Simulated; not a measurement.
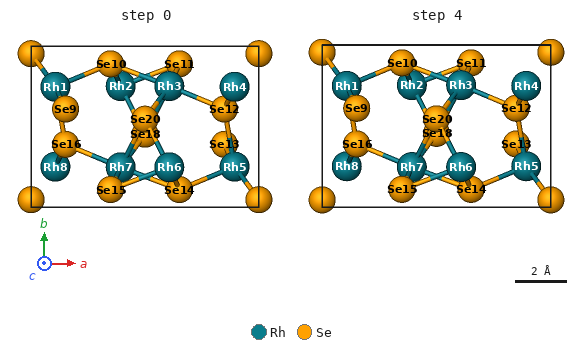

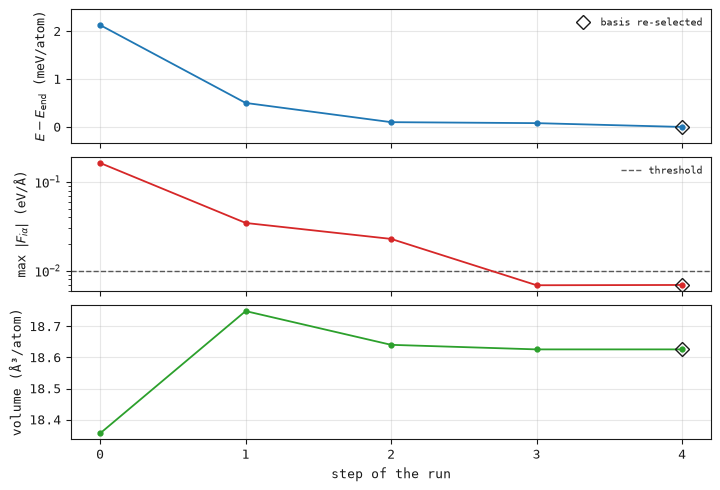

First and last geometry of a relaxation of a crystal of Rh2Se3 (built on the database_60 type), with the history of the run. The picture is a ball-and-stick view of the cell of the calculation, seen along the c axis.

Case: structure listed in a database for this formula (Pbcn, No. 60).

Level of theory: DFT PBE, scalar-relativistic, plane waves, PAW. Set-up: plane-wave cutoff 420 eV; k-point mesh 4 × 6 × 6; occupations gaussian; smearing width 0.1 eV; no spin polarisation; cell and atoms relaxed; force threshold 0.01 eV/Å; at most 80 steps.

Q: Did the run converge, and what did it change?

A: It converged. Over 3 accepted moves (4 points after the start) the energy falls by 2.1 meV per atom. Largest force component: 0.16 eV/Å at the start, 0.0069 eV/Å at the end. The pressure goes from 2.04 to 0.00 GPa. At 1 point the geometry stayed and the basis and grid were re-selected for the new cell (energy shift of 0.1 meV per atom at most each time). The largest moves relative to the cell, 0.010 Å, are those of Rh and Se atoms. By element the largest moves are Rh 0.010 Å, Se 0.010 Å. The drawn cell changes as follows: a 8.959 → 8.998 Å (+0.4 %), b 6.335 → 6.381 Å (+0.7 %), c 6.469 → 6.488 Å (+0.3 %); the volume changes by +1.5 %. Near-neighbour distances that change, for instance: Rh–Se 2.515 → 2.535 Å, Rh–Se 2.441 → 2.461 Å, Rh–Se 2.541 → 2.555 Å, Rh–Se 2.470 → 2.482 Å. The space group stays Pbcn (No. 60).

The PBE cell relaxation behind this (20 atoms in its input) took 7.2 min (wall time) on 4 threads of Arm Neoverse V1, with a peak memory of 3.3 GiB. Launch command: `dft run input.yaml --threads 4 --pin off --max-ram 10240MiB --backend cpu --events-out ev --progress --plain --runs-dir out`. The host was shared, and the program was a development build.
